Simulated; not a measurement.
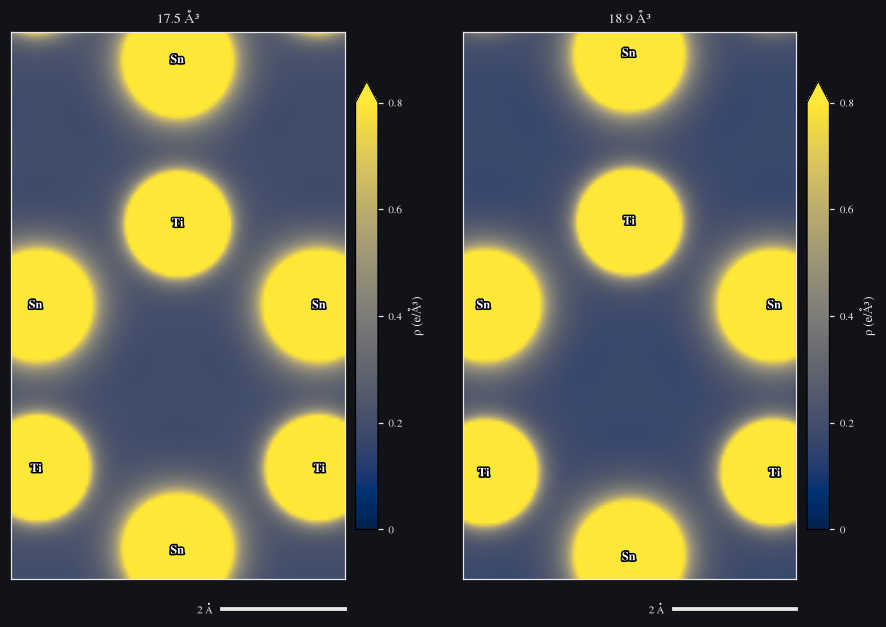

Ti$_{2}$Sn. The valence pseudo-density of cells scaled evenly to different volumes (given per atom above each panel), on the (001) plane of each (indices in the axes of the cell below), at one length scale and on one colour scale.

All numbers below come from Kohn-Sham DFT of a periodic cell, PBEsol, built-in PAW.

Core electrons are frozen (PAW), and the valence fields are smoothed inside the atomic spheres.

The largest cell:

```
Sn Ti
1.0
     4.74426    0.00000    0.00000
    -2.37213    4.10865    0.00000
     0.00000    0.00000    5.81179
Sn Ti
2 4
Cartesian
  2.3722 1.3695 4.3588
  0.0000 2.7391 1.4529
  0.0000 0.0000 2.9059
  0.0000 0.0000 0.0000
  2.3722 1.3695 1.4529
  0.0000 2.7391 4.3588
```

| volume (Å³/atom) | Ti–Sn contact in the plane (Å) | ρ at its midpoint (e/Å³) | pressure (GPa) | 
| --- | --- | --- | --- |
| 17.46 | 2.668 | 0.305 | 2.1 | 
| 18.17 | 2.704 | ? | ? | 
| 18.88 | 2.739 | 0.276 | −6.8 | 

**Estimate the missing row, and compare with the calculation.**

Over the known rows ln ρ falls by 1.41 per Å of Ti–Sn distance (the line through the two), which gives 0.290 e/Å³ at 2.704 Å; the calculation gives 0.290 e/Å³. For the pressure, a straight line in volume between the neighbouring rows gives −2.4 GPa; the calculation gives −2.8, lower because pressure rises ever faster on compression.

Time and hardware: 3 timed runs behind this (PBEsol single point; inputs of 6 atoms) took 5 to 5.3 s of wall time each, on one thread of Intel Xeon at 2.3 GHz. Launch command: `dft run input.yaml --threads 1 --pin off --max-ram 3584MiB --backend cpu --events-out ev --progress --plain --runs-dir out`. The hosts were shared, so the times are rough. The program was a development build.
